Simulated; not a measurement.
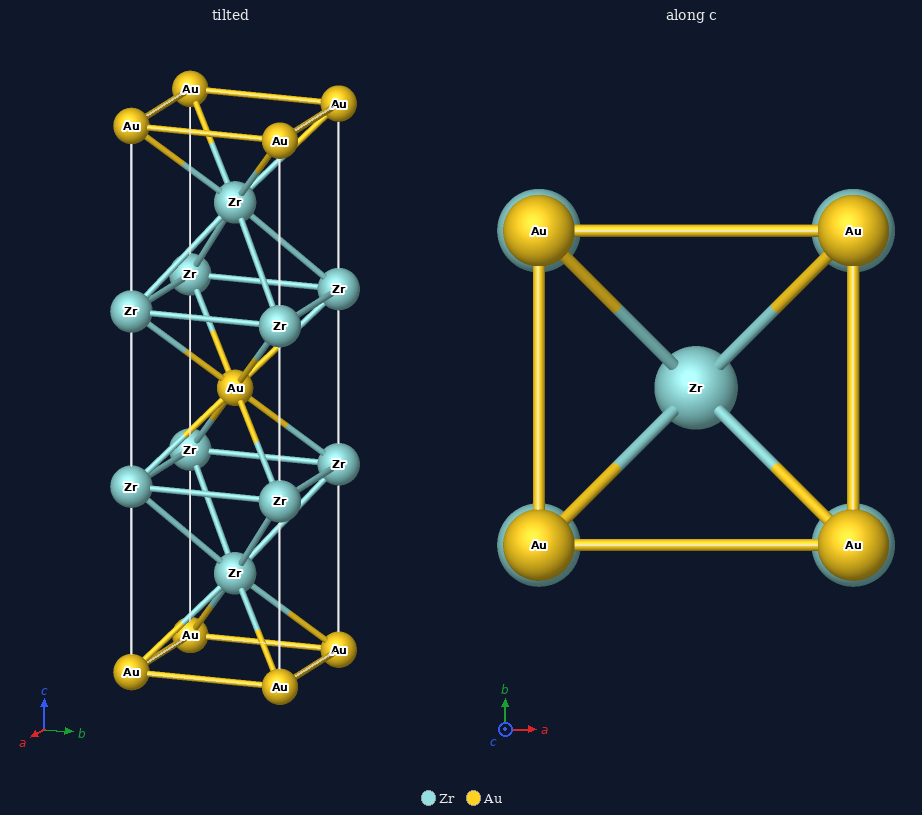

Crystal structure, ball-and-stick style, seen slightly off an axis and along the c axis. One conventional unit cell is framed, with atoms on its boundary repeated.

Cell constants: a = 3.31 Å, b = 3.31 Å, c = 11.68 Å, α = 90.00°, β = 90.00°, γ = 90.00°.

Q: Formula?

A: Zr₂Au. The cell holds 4 Zr, 2 Au, counting shared atoms by their share.

Q: Which Bravais lattice does it have?

A: Body-centred tetragonal.

Q: Which of the 230 space groups is it?

A: I4/mmm (No. 139), with Zr on 4e and Au on 2a.

The structure comes from a structure as deposited in the Crystallography Open Database. This is the structure after a relaxation with DFT PBE, scalar-relativistic, plane waves, PAW.

Cost: a run of the PBE cell relaxation behind this (3 atoms in its input) took 4.4 min on one thread of Arm Neoverse V2, with a peak memory of 0.82 GiB. The host was shared, so the time is rough. The program was a development build.
